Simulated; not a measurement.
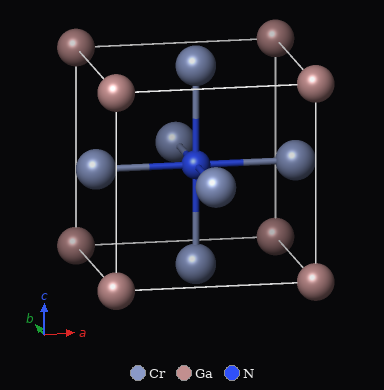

Ball-and-stick drawing of the structure, looking slightly off an axis. One conventional unit cell is framed, with atoms on its boundary repeated.

Pairs joined by sticks: Cr–N up to 2.41 Å (cut-off distances).

The composition is Cr$_{3}$GaN.

**Which known structure type is this?**

Cubic antiperovskite.

**Which atoms are bonded to N?**

Each N has six Cr in an octahedral arrangement.

**What kind of network do the bonds form?**

The bonds build a three-dimensional framework; Ga atoms get no bond from the drawing's distance rule.

Its origin is a structure listed in the Materials Project. Earlier steps of the study, as a rule a relaxation of our own, may have changed the cell and positions, so they can lie some per cent off the listed ones. It went into a calculation with the program.

Time and hardware: the PBE single point behind this (10 atoms in its input) took 2.6 min on one thread of Intel Xeon at 2.8 GHz (Skylake/Cascade Lake), with a peak memory of 0.94 GiB. The host was shared, so the time is rough. The program was a development build.
